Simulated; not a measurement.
**Run report: SrMg2Sb2, single-point calculation**

System: SrMg2Sb2 (P-3m1, 5 atoms in the cell).
Method: DFT PBEsol, scalar-relativistic, plane waves, PAW, no spin polarisation.

The structure derives from an entry of the Crystallography Open Database. Figures and captions count atoms from 1; the log counts them from 0 in places.

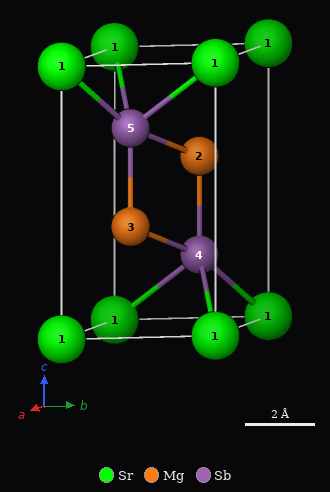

*The structure (ball-and-stick view of the cell of the calculation, seen slightly off an axis; atoms are numbered from 1 in the order of the input).*

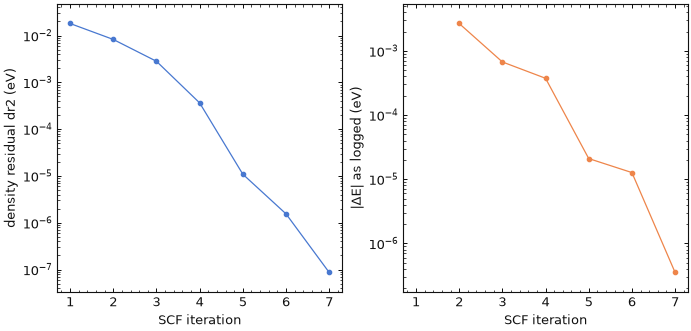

*Convergence of the self-consistent field: density residual dr2 and size of the energy change against the SCF iteration.*

The residual falls at every step.

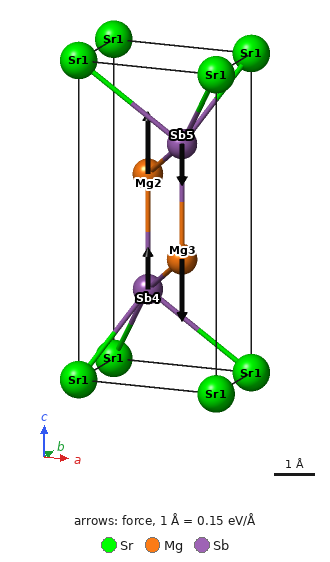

*Forces on the atoms as black arrows (ball-and-stick view of the cell of the calculation, seen slightly off an axis; atoms are numbered from 1 in the order of the input).*

The largest act on Mg2, Mg3 (0.24 eV/Å); Sb4, Sb5 (0.16 eV/Å). The geometry is not a stationary point of this energy.

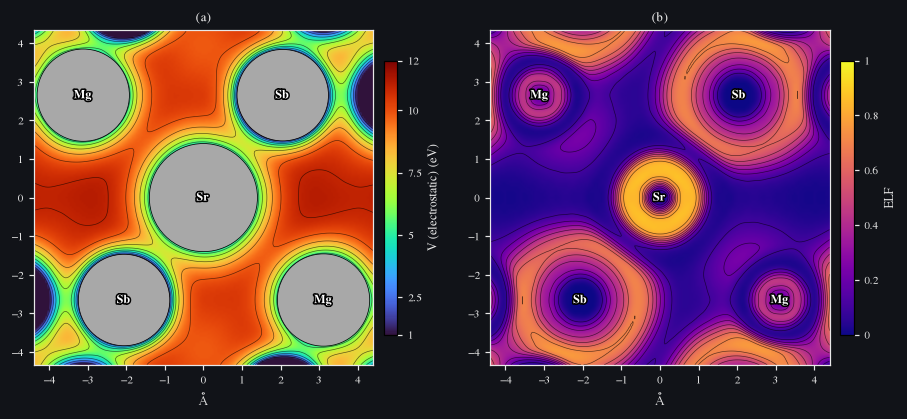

*(a) electrostatic potential energy of an electron; (b) ELF on the (110) plane of the conventional cell. Grey discs, where drawn, cover atomic cores.*

Sr–Sb (3.36 Å): the ELF peaks at about 0.65 in the valence shell of Sb, 1.4 Å from its nucleus, and drops to about 0.10 between the two atoms (ionic bonding with no shared pair). The strong features right at Sr lie inside the PAW spheres (semicore, d or f shells) and say nothing about bonding. Outside the cores the potential energy rises away from the atoms and is highest about 2.7 Å from the nearest atoms; outside the discs it spans about 9 eV, and its zero is arbitrary. The fields are those of the smooth PAW valence density.

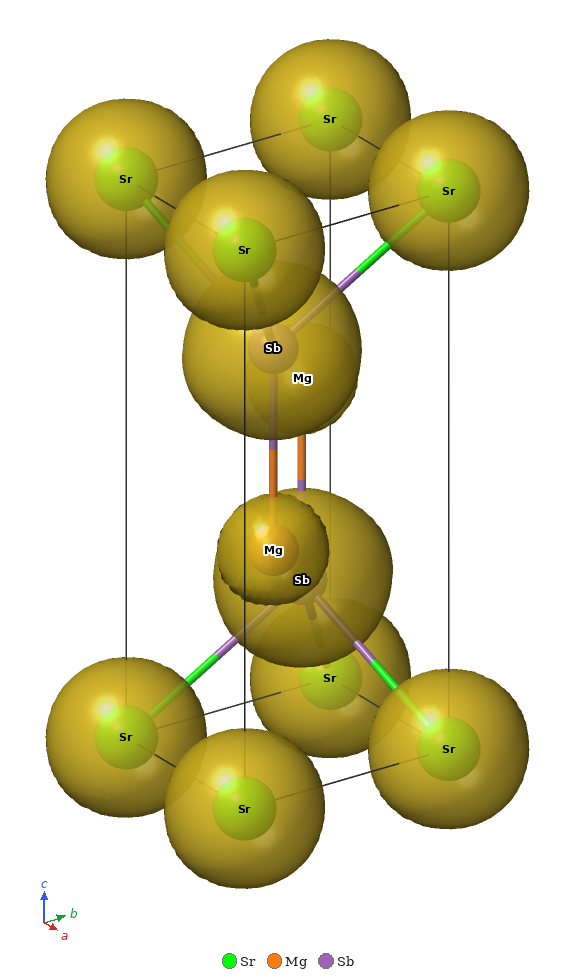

*Isosurface of the valence electron density at 0.3 e/Å³ (yellow), seen slightly off an axis. Sticks mark near contacts. The outline is the cell set on symmetry axes.*

At this value the density breaks into separate islands; it holds about 80 % of the electrons treated as valence (semicore included). It is pinched off along the Mg–Sb (2.86 Å), Sr–Sb (3.36 Å) and Mg–Sb (2.92 Å) contacts. On the grid the lowest density along these lines, outside the cores, is 0.17 e/Å³ (Mg–Sb, 2.86 Å), 0.12 e/Å³ (Sr–Sb, 3.36 Å) and 0.15 e/Å³ (Mg–Sb, 2.92 Å).

These pictures come from the run below.

The input
```yaml
crystal:
  lattice:
    - [4.594909018, 0.0, 0.0]
    - [-2.297454509, 3.9793079377, 0.0]
    - [0.0, 0.0, 8.0916347807]
  atoms:
    - { symbol: Sr, position: [0.0, 0.0, 0.0] }
    - { symbol: Mg, position: [0.3333333333, 0.6666666667, 0.6154203442] }
    - { symbol: Mg, position: [0.6666666667, 0.3333333333, 0.3845796558] }
    - { symbol: Sb, position: [0.3333333333, 0.6666666667, 0.2539742978] }
    - { symbol: Sb, position: [0.6666666667, 0.3333333333, 0.7460257022] }
basis:
  ecutwfc: 520.0
kpoints:
  mp_grid: { grid: [9, 9, 4] }
hamiltonian:
  xc: pbesol
scf:
  occupations: { method: gaussian, width: 0.05 }
output:
  forces: true
  stress: true
  eigenvalues: true
  write_density: true
  write_potential: true
  elf: true
  volumetric_format: npy
```

Launched with:
```bash
dft run input.yaml --threads 1 --pin off --max-ram 2048MiB --backend cpu --events-out ev --progress --plain --runs-dir out
```

What the program printed
```
Engine: dft, aarch64-unknown-linux-gnu
Pseudopotentials: kind: paw
Pseudopotential: Sr, paw, valence charge 10, recommended cutoff 420 eV (normal), Sr.paw
Pseudopotential: Mg, paw, valence charge 10, recommended cutoff 420 eV (normal), Mg.paw
Pseudopotential: Sb, paw, valence charge 15, recommended cutoff 420 eV (normal), Sb.paw
Functional definition: PBEsol
  exchange = pbesol_x
  correlation = pbesol_c
Crystal: 5 atoms, lattice volume = 147.952 Å³
Basis set: ecut = 520 eV, 3997 PW (Γ), exchange–correlation on 72×72×128 points (8 copies of the dense FFT grid, shifted against one another)
Bands: 36, of which v1, the nominal top of the filled ones, is band 30 counted from 1 (29 counted from 0)
Symmetry: 12 space group operations
Space group: P-3m1 (ITA 164), of the structure as read, at distance tolerance 5.3e-5 Å
k-points: 43 of 324
Non-local potential: Sr, projectors of the file, l = 0: 3, l = 1: 2, l = 2: 2
Non-local potential: Mg, projectors of the file, l = 0: 3, l = 1: 2, l = 2: 1
Non-local potential: Sb, projectors of the file, l = 0: 2, l = 1: 2, l = 2: 2, l = 3: 2
PAW form: soft (Blöchl's): semilocal exchange-correlation on the pseudo side does not see the compensation charge
PAW frozen core: Sr, regenerated for the run's functional, and the local potential with it (the file was generated under x = pbe(κ = 0.804, μ = 0.2195149727645171), c = pbe(β = 0.06672455060314922))
PAW frozen core: Mg, regenerated for the run's functional, and the local potential with it (the file was generated under x = pbe(κ = 0.804, μ = 0.2195149727645171), c = pbe(β = 0.06672455060314922))
PAW frozen core: Sb, regenerated for the run's functional, and the local potential with it (the file was generated under x = pbe(κ = 0.804, μ = 0.2195149727645171), c = pbe(β = 0.06672455060314922))
PAW one-centre angular grid: Sr, 110 points (default); XC on 64 Gauss nodes
PAW one-centre angular grid: Mg, 110 points (default); XC on 64 Gauss nodes
PAW one-centre angular grid: Sb, 590 points (default); XC on 64 Gauss nodes
Initial density: superposition of atomic densities (neutral atoms: chi_scale 0, normalization atom), corrected by the library's trained network
Initial wavefunctions: pseudopotential atomic-orbital guess
Functional: x = pbesol(κ = 0.804, μ = 0.12345679012345678), c = pbesol(β = 0.046)
SCF iter   1: F=—  HF=-20136.243067 eV  |F-HF|=—  |Δ(HF+E_count)|=         —  Δρ=3.10e-3  dr2=1.81e-2  ethr=1.77e-3  ⟨swp⟩=9.3  Hψ=8139  notcnv=0
preconditioner: auto → Resta (q_TF=auto, 2.347 Å⁻¹)  ε∞=4.3  [insulator: Δε(μ)=0.922 eV  Ē_g=6.683 eV  σ=0.050 eV  W_gap=1.00  n_scr=36 (ndim 8)  ℏωp=12.2 eV  f_vac=0.018  D(μ)=0.00/eV (n_scr^D=0)  ε∞_Penn≈4.3]
SCF iter   2: F=—  HF=-20136.240384 eV  |F-HF|=—  |Δ(HF+E_count)|=   2.68e-3  Δρ=1.78e-3  dr2=8.26e-3  ethr=3.02e-5  ⟨swp⟩=2.2  Hψ=2673  notcnv=0  defer=5
SCF iter   3: F=—  HF=-20136.239710 eV  |F-HF|=—  |Δ(HF+E_count)|=   6.74e-4  Δρ=5.66e-4  dr2=2.82e-3  ethr=1.38e-5  ⟨swp⟩=2.8  Hψ=2486  notcnv=0  defer=5
SCF iter   4: F=—  HF=-20136.239335 eV  |F-HF|=—  |Δ(HF+E_count)|=   3.75e-4  Δρ=2.39e-4  dr2=3.64e-4  ethr=4.70e-6  ⟨swp⟩=2.0  Hψ=1675  notcnv=0  defer=5
SCF iter   5: F=—  HF=-20136.239314 eV  |F-HF|=—  |Δ(HF+E_count)|=   2.10e-5  Δρ=6.19e-5  dr2=1.09e-5  ethr=6.06e-7  ⟨swp⟩=2.0  Hψ=1734  notcnv=0  defer=5
SCF iter   6: F=—  HF=-20136.239327 eV  |F-HF|=—  |Δ(HF+E_count)|=   1.27e-5  Δρ=2.49e-5  dr2=1.55e-6  ethr=1.81e-8  ⟨swp⟩=2.0  Hψ=2443  notcnv=0  defer=34
SCF iter   7: F=-20136.239327 eV  HF=-20136.239327 eV  |F-HF|=2.22e-8  |Δ(HF+E_count)|=   3.52e-7  Δρ=6.55e-6  dr2=8.68e-8  ethr=1.67e-10  ⟨swp⟩=14.6  Hψ=14224  notcnv=0
SCF 1 converged in 7 iterations: F = -20136.239327 eV  dr2 = 8.68e-8
  greatest PAW one-centre occupation: 1.000 electrons in one spin orbital (limit 2), on the Mg atom at site 2 (counted from 0), in its partial waves of l = 0
SCF converged after 7 iterations
Free energy (F): -20136.239327 eV
Harris-Foulkes:  -20136.239327 eV  (|F-HF|=2.22e-8)
Internal energy: -20136.239327 eV  (E = F + TS)
E sigma→0 (E₀):  -20136.239327 eV
Fermi energy:    7.628283 eV
--- Per-component energies (eV) ---
  E_band       = -1178.112488
  E_kinetic    = 813.778285
  E_local      = -7665.869789  (includes V_loc(G=0)·N_el)
  E_nonlocal   = 1126.050511
  E_hartree    = 3034.163873
  E_xc         = -504.587130
  E_vxc        = -430.162065  (∫ρ·V_xc dr)
  E_paw        = -12209.893590  (= ΣΔE_a)
  E_vpaw       = -1090.248814  (= ΣTr[D̂ρ^β])
  E_aug_tail   = -0.000006  (compensation charges beyond the density's cutoff)
  E_ewald      = -4730.797268
  E_core_change = 0.915786  (= ΣΔE_core)
  E_smearing   = -0.000000  (= −TS)
  E_closure    = -0.000000  (closes the sum)
  Σ components = -20136.239327   (vs F -20136.239327, Δ=0.00e0)
--- Forces (eV/Å), atoms counted from 1 ---
  atom   1  Sr    -0.00000000    -0.00000000     0.00000000
  atom   2  Mg    -0.00000000     0.00000000     0.23954403
  atom   3  Mg    -0.00000000    -0.00000000    -0.23954403
  atom   4  Sb    -0.00000000     0.00000000     0.16205335
  atom   5  Sb    -0.00000000    -0.00000000    -0.16205335
  max |Σ_I F_I| component: 2.78e-17 eV/Å
--- Stress (GPa, compression-positive) ---
        1.189367       0.000000      -0.000000
        0.000000       1.189367      -0.000000
       -0.000000      -0.000000      -2.127423
  P = ⅓ Tr σ = 0.0838 GPa (0.838 kbar)
--- Band table (eV; the first three rows and the last of 43) ---
  k-point 0: bands = ["-68.4867", "-68.4855", "-35.4311", "-35.4311", "-35.4294", "-35.4252", "-35.4252", "-35.4237", "-28.2535", "-20.7131", "-20.7129", "-20.7118", "-20.7118", "-20.7114", "-20.7114", "-20.6845", "-20.6845", "-20.6845", "-20.6845", "-10.3260", "-10.2702", "-10.2702", "-2.5250", "-1.6423", "2.9172", "6.2184", "6.2184", "6.6864", "7.1506", "7.1506", "8.4174", "8.9532", "9.4888", "10.0879", "10.0879", "10.3180"]
  k-point 1: bands = ["-68.4867", "-68.4855", "-35.4311", "-35.4311", "-35.4294", "-35.4252", "-35.4252", "-35.4237", "-28.2535", "-20.7131", "-20.7129", "-20.7119", "-20.7119", "-20.7113", "-20.7113", "-20.6846", "-20.6846", "-20.6844", "-20.6844", "-10.3262", "-10.2702", "-10.2702", "-2.4289", "-1.7933", "3.2766", "5.7051", "6.3141", "6.3141", "6.9667", "6.9667", "8.9272", "9.4952", "9.6454", "10.0028", "10.0028", "10.6168"]
  k-point 2: bands = ["-68.4867", "-68.4855", "-35.4311", "-35.4311", "-35.4294", "-35.4252", "-35.4252", "-35.4237", "-28.2535", "-20.7131", "-20.7129", "-20.7120", "-20.7120", "-20.7113", "-20.7113", "-20.6846", "-20.6846", "-20.6844", "-20.6844", "-10.3264", "-10.2702", "-10.2702", "-2.2479", "-2.0261", "3.9410", "4.7060", "6.5126", "6.5126", "6.6897", "6.6897", "8.9260", "9.6347", "9.8985", "9.8985", "10.8906", "11.4189"]
  k-point 42: bands = ["-68.4861", "-68.4861", "-35.4322", "-35.4314", "-35.4314", "-35.4245", "-35.4234", "-35.4234", "-28.2493", "-20.7127", "-20.7127", "-20.7122", "-20.7112", "-20.7112", "-20.7106", "-20.6835", "-20.6835", "-20.6835", "-20.6834", "-10.3405", "-10.3405", "-10.2913", "-1.3977", "-1.3977", "3.5764", "3.5764", "4.3925", "4.6613", "5.5842", "5.5842", "8.8926", "8.8926", "10.0383", "10.8271", "11.8487", "11.8487"]
```

Key numbers

| quantity | value |
| --- | --- |
| outcome | converged |
| space group (tolerance 0.01 Å) | P-3m1 (164) |
| electrons treated | 60 |
| free energy | −20136.2393 eV |
| Fermi energy | 7.628 eV |
| gap on the k-point mesh | 0.96 eV |
| pressure | 0.08 GPa |
| largest force (length of the vector) | 0.240 eV/Å |
| hardware | 1 thread of Arm Neoverse V2, 24 GiB of memory available, shared host |
| wall time | 17 s |
| peak memory | 0.53 GiB |
